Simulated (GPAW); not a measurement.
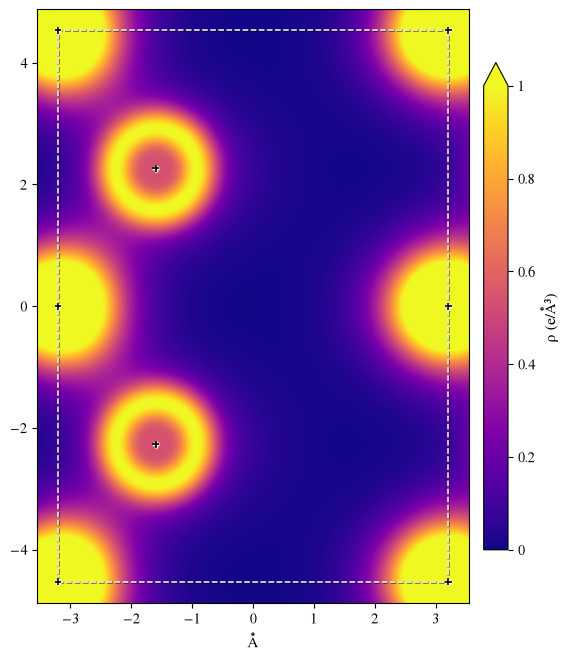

The valence electron density on a plane through atoms (crosses mark nuclei in the plane).

Level of theory: Kohn-Sham DFT of a periodic cell, PBE, GPAW PAW data sets (gpaw-data 1.2.1) in GPAW 26.7.0.

Candidates:
A. CdTe, a = 6.41 Å, b = 6.41 Å, c = 6.41 Å, α = 90.00°, β = 90.00°, γ = 90.00°. Space group F-43m; computed pressure about 4 GPa in this cell.
B. BeCo, a = 2.61 Å, b = 2.61 Å, c = 2.61 Å, α = 90.00°, β = 90.00°, γ = 90.00°. Space group Pm-3m; spin-polarised.
C. ZrO$_{2}$, a = 5.09 Å, b = 5.09 Å, c = 5.09 Å, α = 90.00°, β = 90.00°, γ = 90.00°. Space group Fm-3m; a cell that goes back to a database of computed crystals (as listed there, or changed since), not necessarily the ambient phase.

Which system is this?

Answer. Candidate A: CdTe on the (101) plane of the conventional cell, which holds Te and Cd. Cd–Te (2.78 Å): ρ at the midpoint is about 0.37 e/Å³.

Cost: 3 timed runs behind this (inputs of 2 to 3 atoms) took 15 to 61 s of wall time each, on one thread of Arm Neoverse N1 or Arm Neoverse V2. The hosts were shared with other jobs, which can slow a run.
